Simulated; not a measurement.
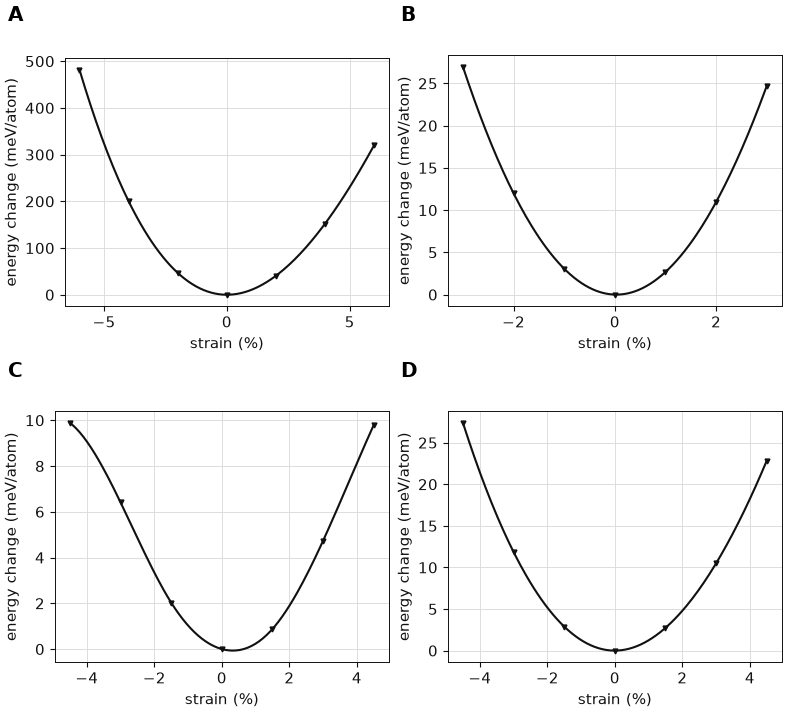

Each panel shows the energy change against strain for one of these solids: Al, Fm-3m (No. 225), 15.9 Å³/atom, strain kind uniaxial c; Ge, P6_3/mmc (No. 194), 22.8 Å³/atom, strain kind clamped c; Mo₂N, R-3m (No. 166), 12.0 Å³/atom, strain kind isotropic; Ti, P6/mmm (No. 191), 17.0 Å³/atom, strain kind biaxial ab.

Calculation: energy, stress and cell of a relaxed crystal along a series of strains, atoms and what the cell freedom names relaxed within the symmetry; stress is positive in compression; plane waves with PAW datasets, Γ-centred k mesh; energies extrapolated to zero smearing. Level: r2SCAN, no spin polarisation.

Which panel belongs to which solid?

Answer. A is Mo₂N (energy change from 0 meV/atom to 482 meV/atom); B is Ti (energy change from 0.00 meV/atom to 26.96 meV/atom); C is Al (energy change from 0.00 meV/atom to 9.89 meV/atom); D is Ge (energy change from 0.00 meV/atom to 27.39 meV/atom).

For Al, limits of the calculation: given cell holds a small stress on this mesh.

For Ge, limits of the calculation: a crossing between the sampled k points may be missed; the gap is small or closes, and spin-orbit coupling could change it; narrow smearing for a metal.

For Mo₂N, limits of the calculation: far from the equilibrium volume; given cell holds a small stress on this mesh; no spin polarisation, a magnetic state may lie lower; odd electron count without spin.

For Ti, limits of the calculation: lies under the reference phase in this functional.

Wall-clock times: r2SCAN single point (4 runs, 2 to 9 atoms), 20 to 71 s each; r2SCAN cell relaxation (12 runs, 2 to 3 atoms), 35 s to 3 min each; r2SCAN relaxation (12 runs, 4 to 9 atoms), 69 s to 3.1 min each. They ran on one thread of various AMD EPYC, Arm Neoverse and Intel Xeon processors. The times give a sense of scale, and aren't a controlled comparison. The hosts were shared, and the program was a development build.
